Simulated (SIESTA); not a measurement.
System: SiO₂ (space group R32).

Computed with SIESTA 5.4.2: DFT in numerical atomic orbitals with pseudopotentials, no spin polarisation; energies at scaled volumes of the given cell, shape and fractions fixed, counted from the fit's minimum, third-order Birch-Murnaghan fit. All runs: no spin polarisation.

k mesh 4×4×4; occupations Fermi–Dirac; smearing width 0.05 eV; potentials PseudoDojo 0.4 standard, converted to PSML, two zetas on semicore shells.

What does the calculation give for the energy against volume, with one curve for each functional? The cases: PBEsol; LDA.

The fitted equilibrium volumes, smallest first, are LDA 15.915, PBEsol 16.366 Å³/atom. The fitted bulk moduli, smallest first, are PBEsol 137.2, LDA 144.8 GPa.

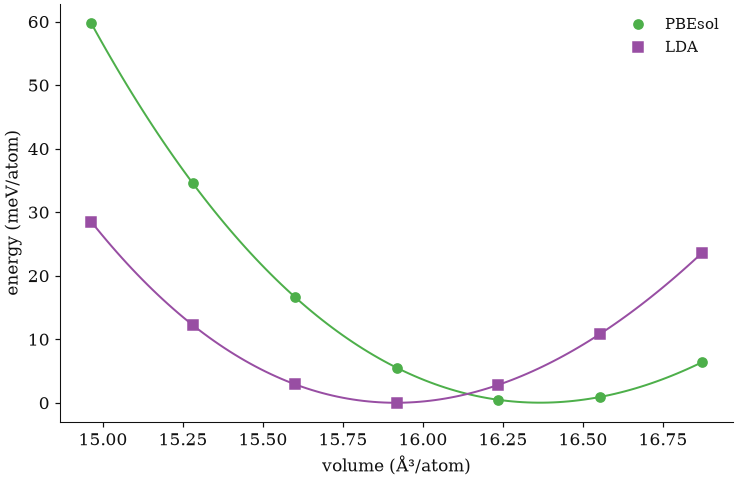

Caveats: mulliken charges of long orbitals; shape and atomic fractions are frozen while scaling, which makes layered, chain and framework solids too stiff.

Cost: 16 timed runs behind this (inputs of 9 atoms) needed 80 s to 10 min of wall time each (median 85 s), on one thread of Arm Neoverse V1 or Arm Neoverse V2. The hosts were shared with other jobs.
